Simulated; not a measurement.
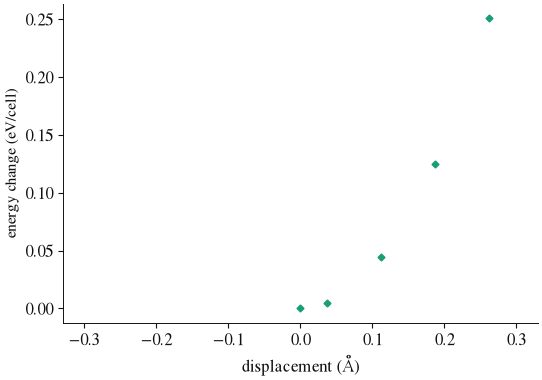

The picture above shows the energy change against displacement for ZnS, space group F-43m (No. 216).

Structure:
```
CELL_PARAMETERS angstrom
5.38903 0.00000 0.00000
0.00000 -5.38903 0.00000
0.00000 0.00000 -5.38903
ATOMIC_POSITIONS crystal
Zn 0.00000 0.00000 0.00000
Zn 0.50000 0.50000 0.00000
Zn 0.50000 0.00000 0.50000
Zn 0.00000 0.50000 0.50000
S 0.75000 0.75000 0.75000
S 0.25000 0.25000 0.75000
S 0.25000 0.75000 0.25000
S 0.75000 0.25000 0.25000
```

Calculation: one atom of a crystal moved along a line, all else fixed, by plane-wave density functional theory with PAW datasets, free energies less that of the undisturbed cell; scalar-relativistic. Level: r2SCAN, no spin polarisation.

- wave cutoff: 500 eV
- k mesh: 4×4×4
- occupations: Gaussian
- smearing width: 0.05 eV
- k shift: (0, 0, 0) (mesh steps)
- start: relaxed
- moved atom: 1
- direction: (0.7071, −0.7071, 0) (Cartesian unit vector)

The points at displacement −0.225, −0.075, 0.15 and 0.3 follow from computed ones by symmetry.

The points at displacement −0.3000 Å, −0.2250 Å, −0.1500 Å, −0.0750 Å, 0.0750 Å, 0.1500 Å, 0.2250 Å and 0.3000 Å are left out of the plot. What values does the calculation give there?

```json
{"displacement (Å)": "-0.3000", "energy change (eV/cell)": "0.3330"}
{"displacement (Å)": "-0.2250", "energy change (eV/cell)": "0.1818"}
{"displacement (Å)": "-0.1500", "energy change (eV/cell)": "0.0790"}
{"displacement (Å)": "-0.0750", "energy change (eV/cell)": "0.0195"}
{"displacement (Å)": "0.0750", "energy change (eV/cell)": "0.0195"}
{"displacement (Å)": "0.1500", "energy change (eV/cell)": "0.0790"}
{"displacement (Å)": "0.2250", "energy change (eV/cell)": "0.1818"}
{"displacement (Å)": "0.3000", "energy change (eV/cell)": "0.3330"}
```

Cost: 9 of the runs behind this (r2SCAN single point; inputs of 8 atoms) took 16 to 41 s of wall time each (median 34 s), on one thread of Intel Xeon at 2.7 GHz. Launch command: `dft run input.yaml --threads 1 --pin off --max-ram 2560MiB --backend cpu --events-out ev --progress --plain --runs-dir out`. The hosts were shared, and the program was a development build.
